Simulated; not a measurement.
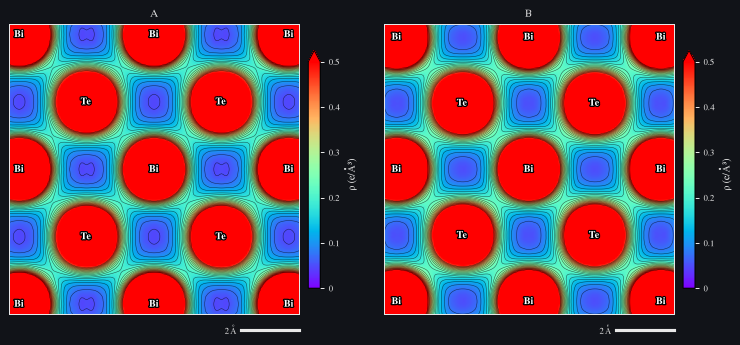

BiTe. The valence pseudo-density of two cells that differ in size, on the (110) plane of each (indices in the axes of the calculation cell), at one length scale and on one colour scale: A has 35.2 Å³ an atom and B 33.2.

Theory: Kohn-Sham DFT of a periodic cell, LDA, built-in PAW.

Core electrons are frozen (PAW), and the valence fields are smoothed inside the atomic spheres.

The larger cell:

```yaml
crystal:
  lattice:
    - [0.00000, 3.27757, 3.27757]
    - [3.27757, 0.00000, 3.27757]
    - [3.27757, 3.27757, 0.00000]
  atoms:
    - { symbol: Bi, position: [0.00000, 0.00000, 0.00000] }
    - { symbol: Te, position: [0.50000, 0.50000, 0.50000] }
```

The smaller cell: a = 4.544 Å, b = 4.544 Å, c = 4.544 Å, α = 60.00°, β = 60.00°, γ = 60.00°.

What does the compression do to the bonding and the properties?

From the larger cell to the smaller, the shortest Bi–Te contact goes from 3.28 to 3.21 Å, and the density at its midpoint from 0.2 to 0.22 e/Å³; the pressure goes from −4.2 to −1.7 GPa.

Time and hardware: of two timed runs behind this (LDA single point; inputs of 2 atoms), the shorter took 0.74 s of wall time and the longer 0.85 s, on 2 threads of Intel Xeon 6975P-C (Granite Rapids). The hosts were shared with other jobs. The program was a development build.
